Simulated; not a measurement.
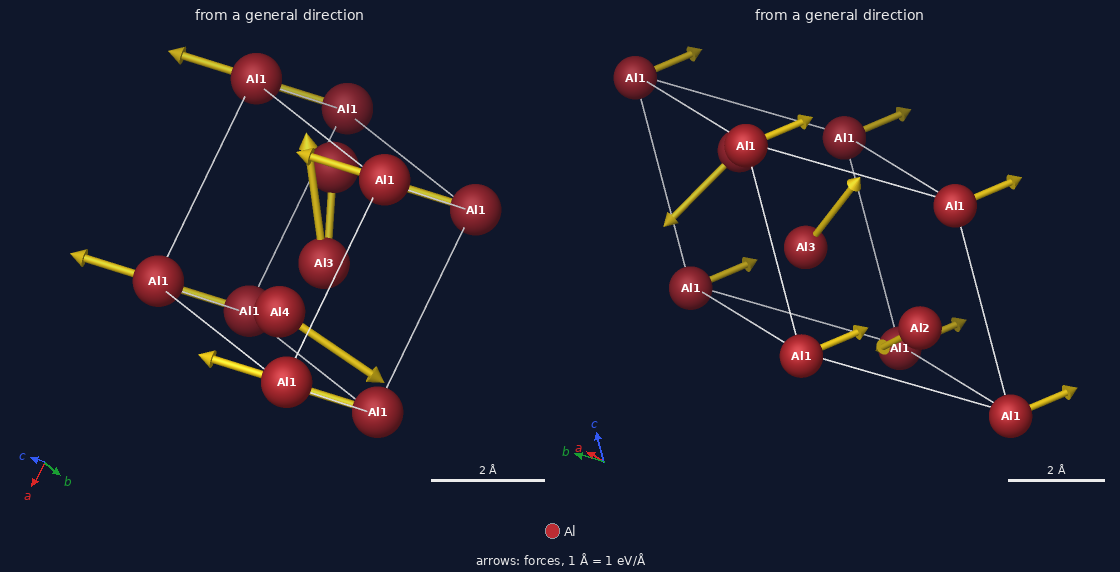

Spheres-only drawing of the structure, looking from two general directions. Thin lines show the simulation cell, with boundary atoms drawn in all their periodic places. The arrows are the computed forces on the atoms.

System: Al. Calculation details: DFT PBE, scalar-relativistic, plane waves, PAW; plane waves up to 420 eV, a 10×10×10 sampling of the Brillouin zone, Gaussian smearing of 0.15 eV, no spin polarisation.

> Could this be the end point of a relaxation?

No. The atoms still feel forces of up to about 2 eV/Å, far above a usual threshold of 0.01 to 0.03 eV/Å.

The initial geometry was a structure listed in the Materials Project. The cell was then strained or its atoms displaced on purpose. A calculation with the program used it as input.

The PBE single point behind this (4 atoms in its input) took 29 s of wall time on one thread of Intel Xeon Platinum 8259CL (Skylake/Cascade Lake), with a peak memory of 0.75 GiB. The host was shared with other jobs. The program was a development build.
